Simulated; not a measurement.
## Electronic structure of AgCl in real space

```yaml
crystal:
  lattice:
    - [3.92688, 0.00000, 0.00000]
    - [0.00000, 4.00305, 0.00000]
    - [-0.54915, 0.00000, 5.57242]
  atoms:
    - { symbol: Ag, position: [0.18402, 0.25000, 0.21808] }
    - { symbol: Ag, position: [0.81598, 0.75000, 0.78192] }
    - { symbol: Cl, position: [0.70766, 0.75000, 0.26256] }
    - { symbol: Cl, position: [0.29234, 0.25000, 0.73744] }
```

Space group P2₁/m; a cell that goes back to a database of computed crystals (as listed there, or changed since), not necessarily the ambient phase.

These are results of DFT, r2SCAN, PAW with the program's default frozen-core files, scalar-relativistic, not measurements.

Core electrons are frozen (PAW), and the valence fields are smoothed inside the atomic spheres.

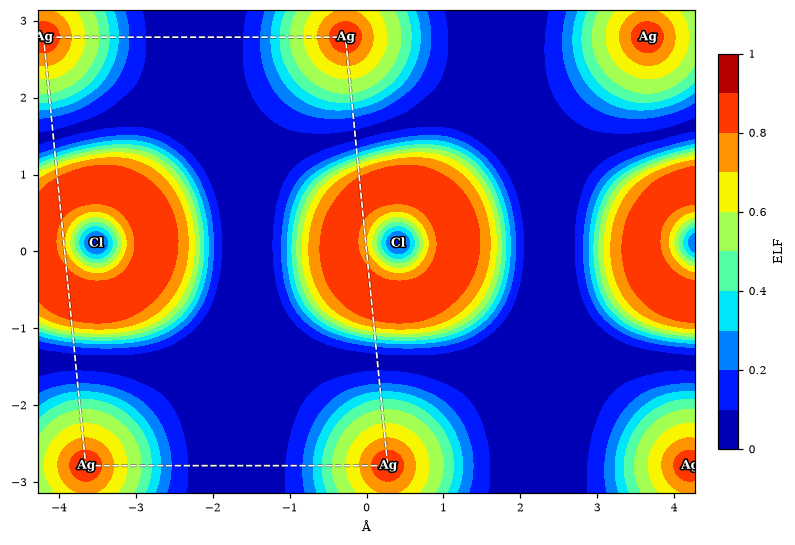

Figure 1. ELF on the (010) plane of the conventional cell.

Interpret the plot.

- The plane passes through Ag and Cl nuclei.
- Ag–Cl (2.77 Å): the ELF is about 0.15 at the midpoint (no shared electron pair shows on this line).
- The features right at Ag lie inside the PAW spheres, where the map follows smoothed inner orbitals and isn't to be read closely.

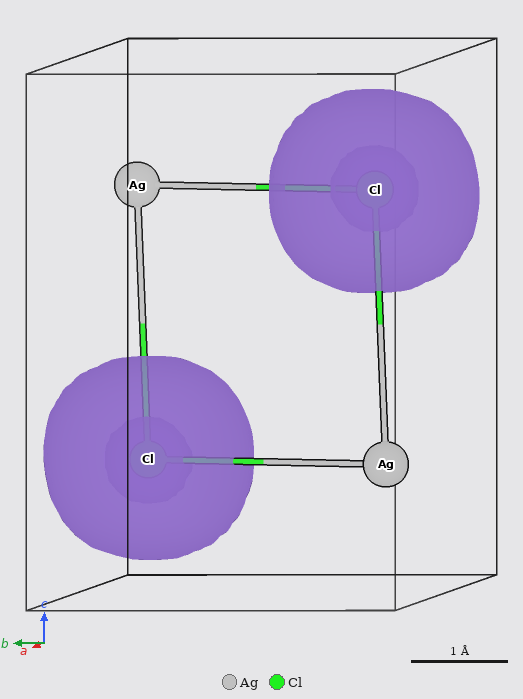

Figure 2. Isosurface of the electron localisation function at 0.75 (purple), seen at an oblique angle. Core shells and regions of very low density are left out. Sticks mark near contacts.

Describe the localisation domains.

The surface consists of two regions wrapped around Cl (the valence shell of each), counted in one cell of 4 atoms. Any copies at cell faces, edges or corners count once.


 Ag–Cl (2.86 Å): the ELF peaks at about 0.85 in the valence shell of Cl, 0.8 Å from its nucleus, and drops to about 0.10 between the two atoms (no localised pair shows between them).

Does the calculation make it a metal, or give it a gap?

It is gapped, with a Kohn–Sham gap of 1.4 eV at the computed k-points (the band edges may lie off the mesh, which would make the gap smaller).

The run behind this (4 atoms in its input) needed 71 s of wall time on one thread of Arm Neoverse V2. Launch command: `dft run input.yaml --threads 1 --pin off --max-ram 4096MiB --backend cpu --events-out ev --progress --plain --runs-dir out`. The host was shared, and the program was a development build.
